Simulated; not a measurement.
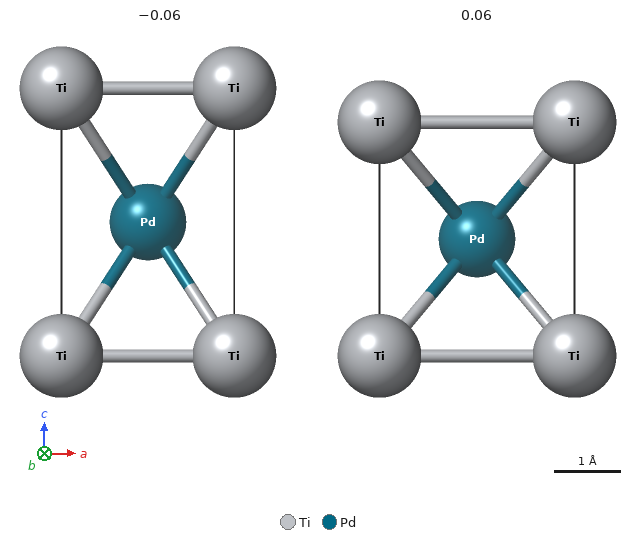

Crystalline TiPd (set up in P4/mmm), under biaxial strain in the a–b plane (c relaxed, atoms fixed by symmetry), with energies (extrapolated to zero smearing) counted from the relaxed crystal, which is the row at zero. The picture shows the first and the last member. Style: ball-and-stick. Shown: the cell of the calculation, along the b axis.

Computed with an electronic-structure code: DFT PBEsol, scalar-relativistic, plane waves, PAW. Settings: plane-wave cutoff 420 eV; k-point mesh 16 × 16 × 12; occupations gaussian; smearing width 0.1 eV; no spin polarisation; force threshold 0.008 eV/Å.

```csv
strain,energy (meV/atom),a (Å),c (Å)
−0.06,96.61,2.625,4.062
−0.04,38.79,2.681,3.992
−0.02,?,?,?
0.0,0.00,2.792,3.834
0.02,7.31,2.848,3.753
0.04,26.76,2.904,3.664
0.06,50.19,2.960,3.546
```

### Fill in the missing row.

A parabola through three neighbouring rows (−0.06, −0.04, 0.0) gives, with Lagrange weights, (−0.3333)(96.61) + (1.0000)(38.79) + (0.3333)(0.00) = 6.59 meV/atom. The calculation gives 8.89 meV/atom (a = 2.737 Å, c = 3.913 Å). The estimate is 2.30 meV/atom too low. From the first member to the last: Ti–Ti 2.625 → 2.960 Å, Pd–Pd 2.625 → 2.960 Å, Pd–Ti 2.752 → 2.743 Å.

The whole series:

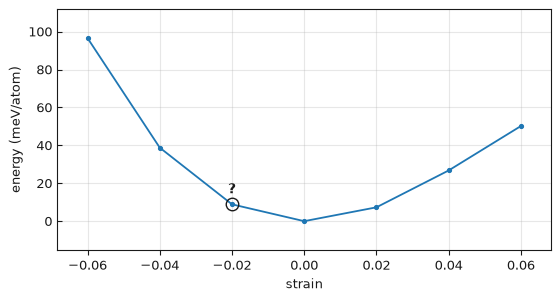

Wall times with 2 atoms in the input, where recorded: PBEsol single point, 7.7 s; PBEsol cell relaxation (6 runs), 19 to 26 s each. They ran on one thread (processor not recorded). Each time covers all that its run computed. The program was a development build.
